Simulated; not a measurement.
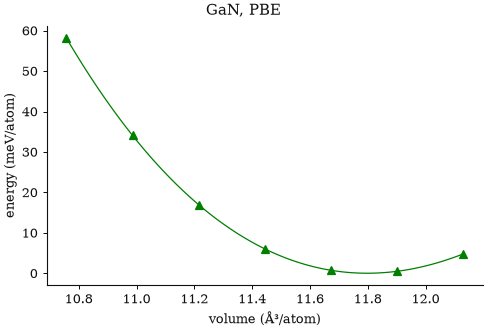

The figure shows the energy against volume for GaN, space group F-43m (No. 216).

The given structure:
```xyz
2
Lattice="0.0000 2.2535 2.2535 2.2535 0.0000 2.2535 2.2535 2.2535 0.0000" Properties=species:S:1:pos:R:3 pbc="T T T"
Ga    0.0000    0.0000    0.0000
N     1.1268    1.1268    1.1268
```

Computed with an electronic-structure code: plane-wave DFT, no spin polarisation; energies at scaled volumes of the given cell, shape and fractions fixed, counted from the fit's minimum, third-order Birch-Murnaghan fit. Level: PBE.

- k mesh: 10×10×10
- occupations: Fermi–Dirac
- smearing width: 0.05 eV
- potentials: JTH PAW
- wave cutoff: 3600 eV
- density cutoff: 14400 eV

From this curve and the settings, what does the calculation give for the pressure at the same points?

The pressure falls from 19.46 GPa at volume 10.76 Å³/atom to −4.49 GPa at 12.13 Å³/atom, and changes sign near 11.80 Å³/atom.

| volume (Å³/atom) | pressure (GPa) |
| --- | --- |
| 10.76 | 19.46 |
| 10.99 | 14.35 |
| 11.21 | 9.75 |
| 11.44 | 5.61 |
| 11.67 | 1.88 |
| 11.90 | −1.47 |
| 12.13 | −4.49 |

Timing: the PBE equation of state behind this (2 atoms in its input) took 92 s of wall time on 2 threads of Intel Xeon Platinum 8375C (Ice Lake). The host was shared with other jobs. The program was a development build.
